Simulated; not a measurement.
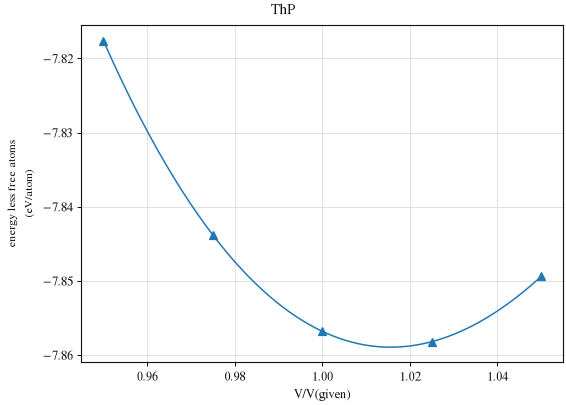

The figure shows the energy less free atoms against V/V(given) for ThP, space group Fm-3m (No. 225).

Structure:
```yaml
crystal:
  lattice:
    - [0.00000, 2.91350, 2.91350]
    - [2.91350, 0.00000, 2.91350]
    - [2.91350, 2.91350, 0.00000]
  atoms:
    - { symbol: Th, position: [0.00000, 0.00000, 0.00000] }
    - { symbol: P, position: [0.50000, 0.50000, 0.50000] }
```

Computed with an electronic-structure code: periodic Kohn-Sham DFT of a crystal at fixed atoms, scaled to the stated factor times the given cell; pressure positive in compression, energy less spherical unpolarised free atoms. Level: PBE, no spin-orbit coupling.

```json
{"setting": "method", "value": "all-electron LAPW"}
{"setting": "relativity", "value": "scalar"}
{"setting": "k mesh", "value": "12×12×12"}
{"setting": "occupations", "value": "Fermi–Dirac"}
{"setting": "smearing width", "value": "0.03 eV"}
{"setting": "basis error target", "value": "0.25 (meV/atom)"}
{"setting": "nucleus", "value": "Gaussian"}
```

V(given) is 24.73 Å³/atom.

From this curve and the settings, what does the calculation give for the pressure at the same points?

The pressure falls from 8.7 GPa at V/V(given) 0.950 to −3.5 GPa at 1.050, and changes sign near 1.016.

```
V/V(given)  pressure (GPa)
     0.950             8.7
     0.975             5.0
     1.000             1.8
     1.025            -1.0
     1.050            -3.5
```

Caveats: no spin-orbit coupling on heavy atoms.

Timing: 5 timed runs behind this (inputs of 2 atoms) took 31 to 47 s of wall time each (median 32 s), on one thread (processor not recorded). The program was a development build.
